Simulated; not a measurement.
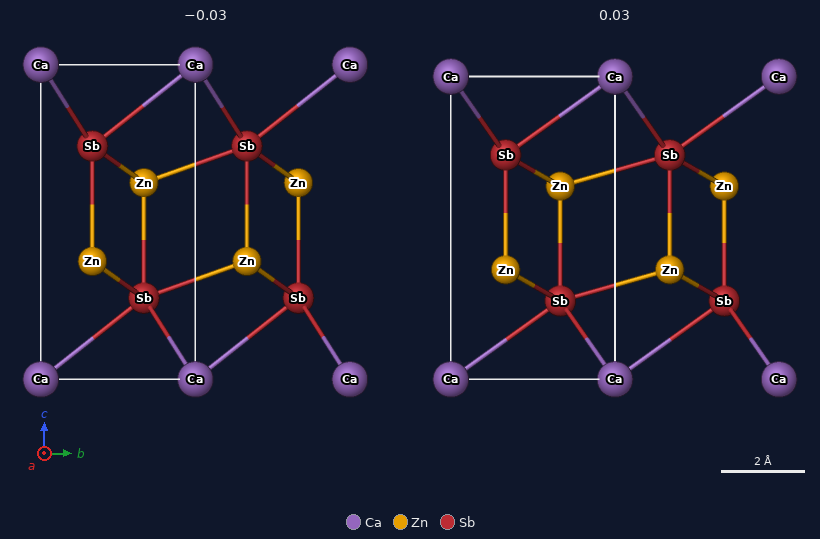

Crystalline CaZn2Sb2 (set up in P-3m1), under biaxial strain in the a–b plane (c and atoms relaxed), with energies (extrapolated to zero smearing) counted from the relaxed crystal, which is the row at zero. The picture shows the first and the last member. A ball-and-stick model of the cell of the calculation, repeated 1 × 2 × 1 with one cell outlined, seen along the a axis.

Computed with an electronic-structure code: DFT r2SCAN, scalar-relativistic, plane waves, PAW. (plane-wave cutoff 500 eV; k-point mesh 12 × 12 × 6; occupations gaussian; smearing width 0.01 eV; no spin polarisation; force threshold 0.008 eV/Å)

| strain | energy (meV/atom) | a (Å) | c (Å) |
| --- | --- | --- | --- |
| −0.03 | 18.50 | 4.307 | 7.600 |
| −0.02 | ? | ? | ? |
| −0.01 | 1.95 | 4.396 | 7.509 |
| 0.0 | 0.00 | 4.441 | 7.463 |
| 0.01 | 1.83 | 4.485 | 7.414 |
| 0.02 | 6.92 | 4.530 | 7.363 |
| 0.03 | 14.93 | 4.574 | 7.313 |

Q: Fill in the missing row.

A: A parabola through three neighbouring rows (−0.03, −0.01, 0.0) gives, with Lagrange weights, (0.3333)(18.50) + (1.0000)(1.95) + (−0.3333)(0.00) = 8.12 meV/atom. The calculation gives 8.03 meV/atom (a = 4.352 Å, c = 7.554 Å). The estimate is 0.09 meV/atom too high. From the first member to the last: Sb–Zn 2.640 → 2.746 Å, Ca–Sb 3.170 → 3.251 Å, Sb–Zn 2.782 → 2.769 Å.

The whole series:

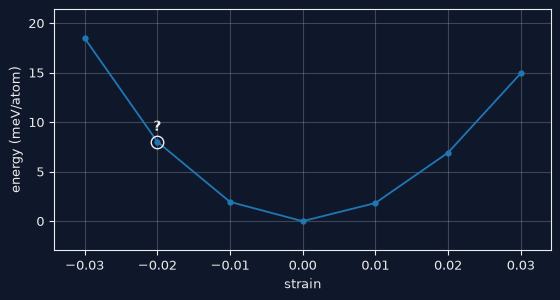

Whether another phase lies lower wasn't checked.

Wall time of the runs with 5 atoms in the input, where recorded: r2SCAN single point, 49 s; r2SCAN cell relaxation (6 runs), 3.5 to 4.6 min each. They ran on one thread of Intel Xeon at 2.7 GHz. Launch command: `dft run input.yaml --threads 1 --pin off --max-ram 2560MiB --backend cpu --events-out ev --progress --plain --runs-dir out`. The times give a sense of scale, and aren't a controlled comparison. The hosts were shared, so the times are rough. The program was a development build.
